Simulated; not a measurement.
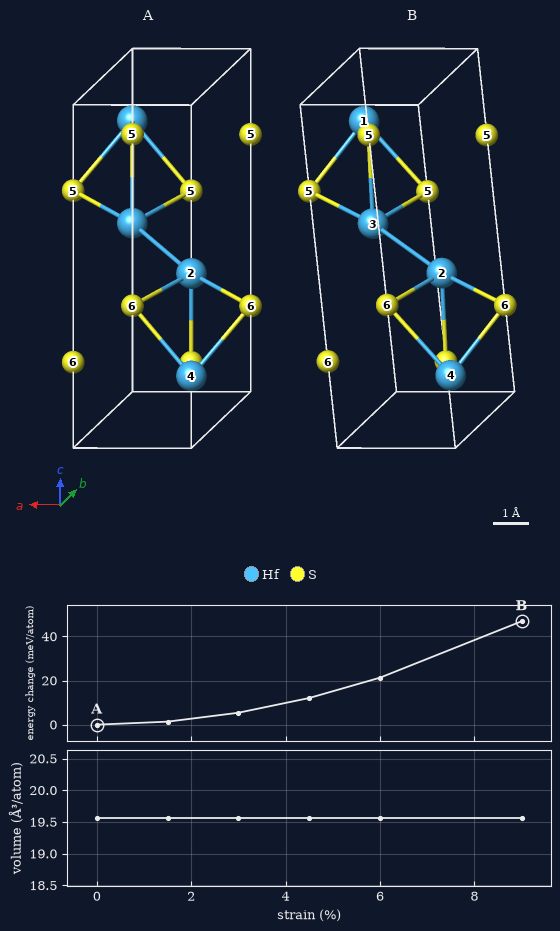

Members of a series of calculations on crystalline Hf₂S (set up in P6_3/mmc), marked on the first curve. A ball-and-stick model of the cell of the calculation, seen from a free direction.

All numbers below come from DFT PBE, scalar-relativistic, plane waves, PAW. Set-up: plane-wave cutoff 420 eV; k-point mesh 12 × 12 × 4; occupations gaussian; smearing width 0.1 eV; no spin polarisation.

**Describe the series.**

Shear of c along a, cell held, atoms relaxed. A (strain 0.0 %): energy change 0.0 meV/atom, volume 19.56 Å³ per atom. B (strain 9.0 %): energy change 46.9 meV/atom, volume 19.56 Å³ per atom. The rest compares A with B. The drawn cell changes at constant volume: a = b unchanged at 3.388 Å, c 11.805 → 11.853 Å (+0.4 %), α 90.0° → 92.6°, β 90.0° → 84.9°. Among the bonded contacts that change: Hf–Hf 3.077 → 2.958 to 3.259 Å, Hf–S 2.634 → 2.554 to 2.719 Å.

Cost: 6 of the runs behind this (inputs of 6 atoms) needed 28 s to 4.8 min of wall time each (median 3.2 min), on one thread of AMD EPYC 7R43 (Zen 3) or Arm Neoverse V2. The hosts were shared, and the program was a development build.
